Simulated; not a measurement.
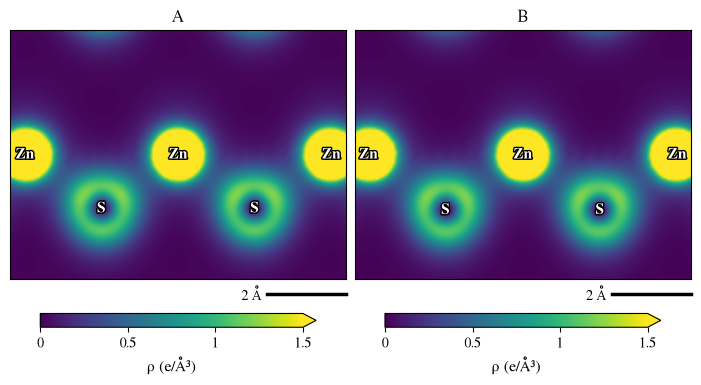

ZnS. The valence charge density (pseudo) of two cells that differ in size and shape, on the (101̄) plane of each (indices in the axes of the calculation cell), at one length scale and on one colour scale; one has 20.5 and the other 21.4 Å³ an atom.

Theory: DFT PBE, scalar-relativistic, plane waves, PAW.

### Which is the denser cell? Describe the effect of the change.

Panel A is the smaller cell, by 4 % in volume. From the larger cell to the smaller, the shortest Zn–S contact goes from 2.40 to 2.37 Å, and the density at its midpoint from 0.46 to 0.49 e/Å³; the pressure goes from −3.6 to −1.0 GPa; the Kohn–Sham gap goes from 1.7 eV to 1.9 eV.

Cost: of two timed runs behind this (PBE single point), the shorter took 0.7 s of wall time and the longer 0.72 s, on 2 threads of AMD EPYC 9R45 (Zen 5). Shared hosts; development build.
